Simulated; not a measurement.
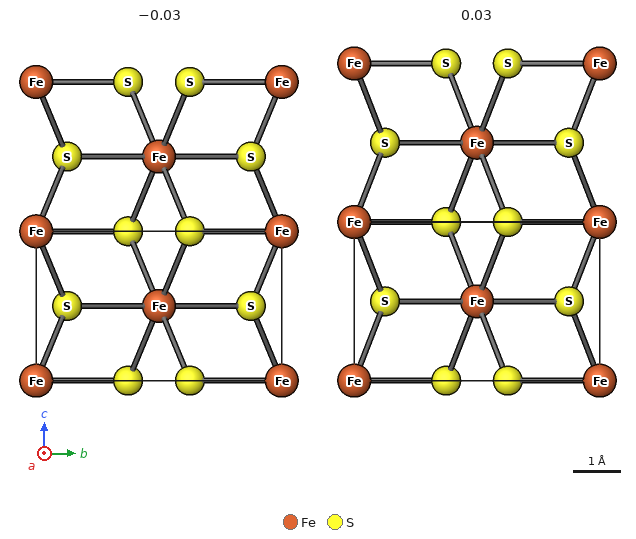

Solid FeS$_{2}$ (set up in Pnnm), under strain along c alone (the other axes held, atoms relaxed), with energies (extrapolated to zero smearing) counted from the relaxed crystal, which is the row at zero. The picture shows the first and the last member. Style: ball-and-stick. Shown: the cell of the calculation, repeated 1 × 1 × 2 with one cell outlined, along the a axis.

Computed with an electronic-structure code: DFT PBEsol, scalar-relativistic, plane waves, PAW. Settings: plane-wave cutoff 420 eV; k-point mesh 6 × 6 × 8; occupations gaussian; smearing width 0.02 eV; no spin polarisation; atoms relaxed in a fixed cell; force threshold 0.008 eV/Å.

```json
{"strain": "−0.03", "energy (meV/atom)": "13.06", "a (Å)": "4.367", "b (Å)": "5.333", "c (Å)": "3.244", "band gap (eV)": "0.81"}
{"strain": "−0.02", "energy (meV/atom)": "5.71", "a (Å)": "4.367", "b (Å)": "5.333", "c (Å)": "3.278", "band gap (eV)": "0.85"}
{"strain": "−0.01", "energy (meV/atom)": "?", "a (Å)": "?", "b (Å)": "?", "c (Å)": "?", "band gap (eV)": "?"}
{"strain": "0.0", "energy (meV/atom)": "0.00", "a (Å)": "4.367", "b (Å)": "5.333", "c (Å)": "3.344", "band gap (eV)": "0.90"}
{"strain": "0.01", "energy (meV/atom)": "1.37", "a (Å)": "4.367", "b (Å)": "5.333", "c (Å)": "3.378", "band gap (eV)": "0.92"}
{"strain": "0.02", "energy (meV/atom)": "5.36", "a (Å)": "4.367", "b (Å)": "5.333", "c (Å)": "3.411", "band gap (eV)": "0.93"}
{"strain": "0.03", "energy (meV/atom)": "11.86", "a (Å)": "4.367", "b (Å)": "5.333", "c (Å)": "3.445", "band gap (eV)": "0.91"}
```

Question: Fill in the missing row.

Answer: A parabola through three neighbouring rows (−0.03, −0.02, 0.0) gives, with Lagrange weights, (−0.3333)(13.06) + (1.0000)(5.71) + (0.3333)(0.00) = 1.36 meV/atom. The calculation gives 1.41 meV/atom (a = 4.367 Å, b = 5.333 Å, c = 3.311 Å). The estimate is 0.05 meV/atom too low. For the gap a parabola through the rows −0.03, −0.02, 0.0 gives 0.88 eV, and the calculation 0.88 eV (semilocal gaps, lower than measured ones as a rule). From the first member to the last: Fe–S 2.181 → 2.241 Å, S–S 2.230 → 2.269 Å, Fe–S 2.185 → 2.198 Å.

The whole series:

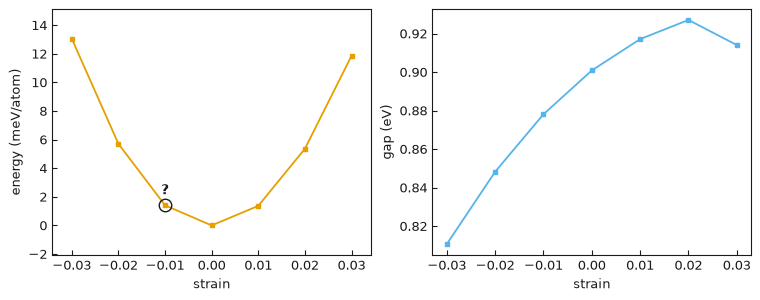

Wall-clock times with 6 atoms in the input, where recorded: PBEsol single point, 14 s; PBEsol relaxation (6 runs), 38 to 53 s each. They ran on one thread of Arm Neoverse V1. Launch command: `dft run input.yaml --threads 1 --pin off --max-ram 2560MiB --backend cpu --events-out ev --progress --plain --runs-dir out`. The times give a sense of scale, and aren't a controlled comparison. The hosts were shared with other jobs. The program was a development build.
